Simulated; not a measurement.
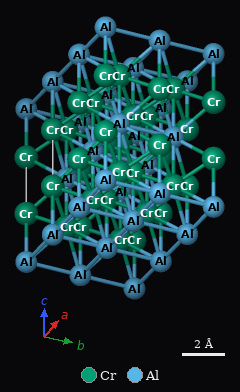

Crystalline AlCr2 (set up in I4/mmm), before the relaxation. The picture is a ball-and-stick view of the conventional cell (2 times the calculation's cell), repeated 3 × 2 × 1 with one cell outlined, seen from a free direction. Lengths and directions refer to the drawn axes.

The run lets cell and atoms move.

Method: Kohn-Sham DFT of a periodic cell, PBE with D4, built-in PAW.

Input
```yaml
crystal:
  lattice:
    - [-1.465389668, 1.465389668, 4.3128422586]
    - [1.465389668, -1.465389668, 4.3128422586]
    - [1.465389668, 1.465389668, -4.3128422586]
  atoms:
    - { symbol: Cr, position: [0.68450727, 0.68450727, 0.0], spin: 3.0 }
    - { symbol: Cr, position: [0.31549273, 0.31549273, 0.0], spin: 3.0 }
    - { symbol: Al, position: [0.0, 0.0, 0.0] }
hamiltonian:
  xc: pbe
  pseudopotentials: { kind: paw }
  dispersion: d4
magnetization:
  spin_polarized: true
kpoints:
  mp_grid: { grid: [13, 13, 13] }
scf:
  occupations: { method: fermi_dirac, width: 0.05 }
output:
  forces: true
  stress: true
relax:
  f_tol: 0.01
  max_steps: 40
  cell: { stress_tol: 0.05 }
```

Command:
```bash
dft run input.yaml --threads 2 --pin off --max-ram 5632MiB --backend cpu --events-out ev --progress --plain --runs-dir out
```

### Where does the relaxation end?

After 3 accepted moves (4 points after the start) the energy has fallen by 0.9 meV per atom. The largest force component goes from 0.063 to 0.0025 eV/Å. The pressure goes from −1.42 to 0.00 GPa. The SCF was repeated once at an unchanged geometry on a basis and grid sized afresh for the cell, which shifted the energy by less than 0.05 meV per atom at most. The largest moves relative to the cell, 0.005 Å, are those of Cr atoms. Al stays in place. Cell: a = b unchanged at 2.931 Å, c 8.626 → 8.551 Å (−0.9 %). Volume −0.8 %. Some distances before and after: Al–Cr 2.721 → 2.703 Å, Al–Cr 2.613 → 2.602 Å. The space group stays I4/mmm (No. 139). The program noted that the starting moments weren't kept.

History of the run:

| step | E − E(0), meV/atom | largest force component, eV/Å | pressure, GPa | volume, Å³/atom | note |
| --- | --- | --- | --- | --- | --- |
| 0 | 0.00 | 0.0631 | -1.42 | 12.348 |  |
| 1 | -0.90 | 0.0201 | -0.10 | 12.256 |  |
| 2 | -0.94 | 0.0099 | 0.06 | 12.244 |  |
| 3 | -0.94 | 0.0026 | 0.00 | 12.246 |  |
| 4 | -0.89 | 0.0025 | 0.00 | 12.246 | same geometry, new basis |

The end point in the same view:

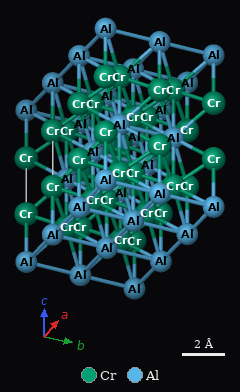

Limits of the set-up: only the magnetic order of this start and cell was tried (total moment 0.0 μB per cell).

Time and hardware: the PBE+D4 cell relaxation behind this (3 atoms in its input) took 39 s (wall time) on 2 threads of Intel Xeon Platinum 8488C (Sapphire Rapids), with a peak memory of 0.6 GiB. The host was shared with other jobs. The program was a development build.
